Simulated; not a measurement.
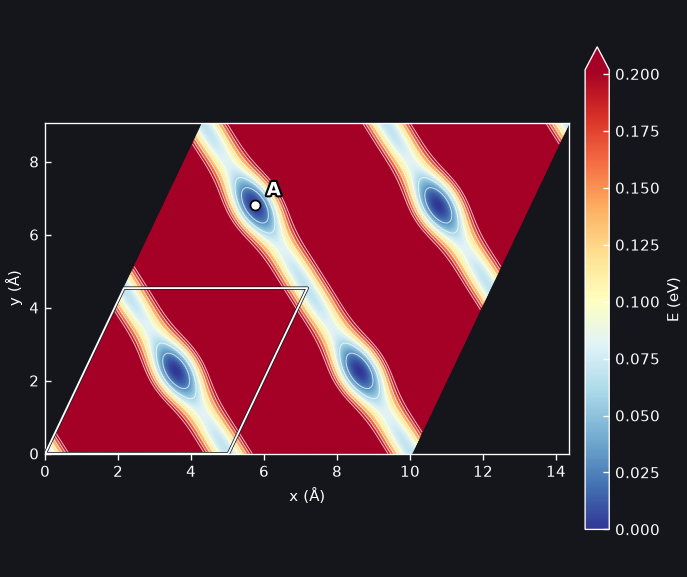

H on a TiAl₃(110) slab cut from the I4/mmm phase, its upper half relaxed before the scan (8 atoms of substrate and one adsorbate in a 1 × 1 cell). H is moved over the surface cell at a fixed height above a rigid substrate; the origin of the map has the adsorbate above Al8; the height is held at 2.20 Å. Places are given modulo a cell vector. The map is drawn in real space over the plane of the surface. Grid: 6 × 6 points; 13 points were computed and 23 follow by symmetry. All energies are given in eV relative to the lowest grid point. The runs have no spin polarisation, so an open-shell adsorbate far from the surface lies too high. With one adsorbate in each 1 × 1 cell, its nearest image is 5.0 Å away, so neighbouring adsorbates interact. At a fixed height the lowest place need not be the adsorption site. These are results of DFT PBE+D3(BJ), scalar-relativistic, plane waves, PAW, not measurements. Settings: cutoff 420 eV, k-mesh 6×6×1, gaussian smearing 0.1 eV, no spin polarisation.

The picture shows a smooth colour map with a few white contour lines, the outline of one cell of the 2 × 2 shown, one colour for all values above the top of the scale, the point A. Between grid points the surface is interpolated.

> What is the easiest way out of the well at A, and how high is the barrier?

The easiest path leads from the well at the top site over a surface Ti atom, (3/6, 3/6) of the cell vectors to its copy one period on. Its highest point lies about 0.081 eV above the bottom of the first well on the interpolated surface, at about (0.77, 0.22) of the cell vectors. This is the barrier on the constrained surface; relaxing the other coordinates would change it. On the way the path dips through a shallower well, about 0.012 eV deep.

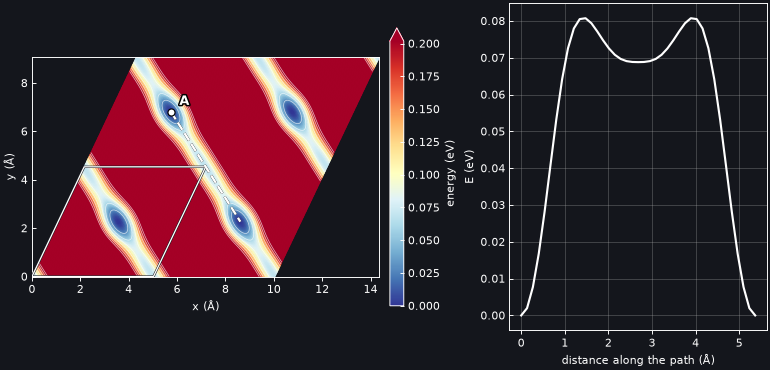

In the figure: a smooth colour map with a few white contour lines, a line along the lowest path, the outline of one cell of the 2 × 2 shown, one colour for all values above the top of the scale, the energy along the path at the right. Between grid points the surface is interpolated.

PAW datasets: the set soft_1.

Run time: the run behind this (9 atoms in its input) took 5.8 min of wall time on one thread of Arm Neoverse V1. Command: `dft run input.yaml --threads 1 --pin off --max-ram 3072MiB --backend cpu --events-out ev --progress --plain --runs-dir out`. The host was shared, and the program was a development build.
